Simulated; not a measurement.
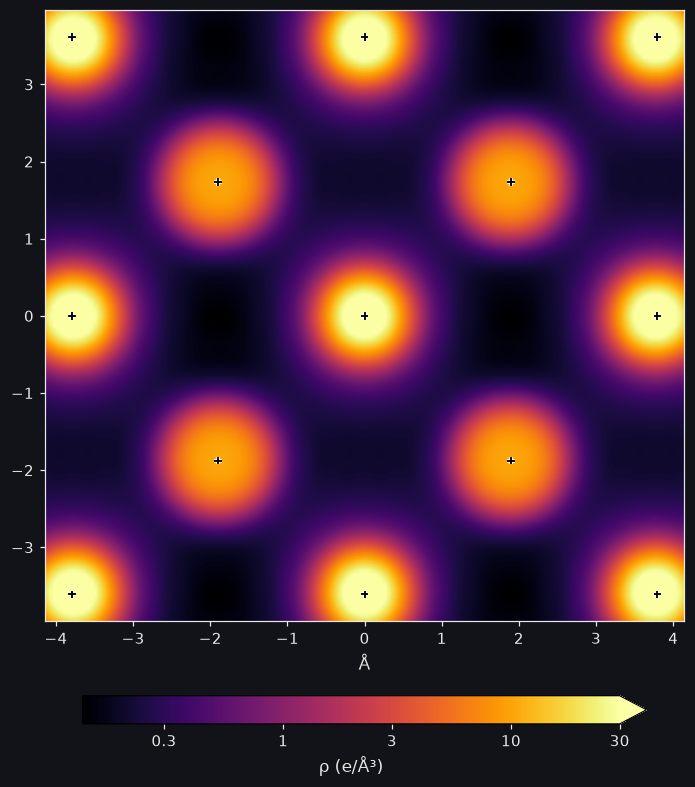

The valence electron density on a plane through atoms (crosses mark nuclei in the plane).

Theory: Kohn-Sham DFT of a periodic cell, PBEsol, built-in PAW.

Candidates:
A. Bi, a = 3.24 Å, b = 3.22 Å, c = 6.44 Å, α = 90.00°, β = 90.72°, γ = 90.00°. Space group P2/m; a structure from a database of computed crystals, not necessarily the ambient phase.
B. TiMo, a = 3.22 Å, b = 4.77 Å, c = 4.25 Å, α = 90.00°, β = 90.00°, γ = 90.00°. Space group Cmmm; a structure from a database of computed crystals, not necessarily the ambient phase; computed pressure about −10 GPa in this cell.
C. TiNi, a = 3.80 Å, b = 3.80 Å, c = 3.61 Å, α = 90.00°, β = 90.00°, γ = 90.00°. Space group P4/nmm; a structure from a database of computed crystals, not necessarily the ambient phase; the program warned that a starting moment wasn't kept; spin-polarised, but the moments vanished.

> Which system is this?

Candidate C: TiNi on the (100) plane of the conventional cell, which holds Ni and Ti. Ti–Ni (2.57 Å): ρ at the midpoint is about 0.29 e/Å³. Ti–Ni (2.67 Å): the density is about 0.26 e/Å³ at the midpoint.

Wall times: PBEsol band structure (2 runs, 2 atoms), 2.8 to 7.8 s each on 2 threads of Arm Neoverse V2; PBEsol single point (4 atoms), 21 s on one thread of Intel Xeon at 2.3 GHz. This isn't a like-for-like benchmark. The hosts were shared, and the program was a development build.
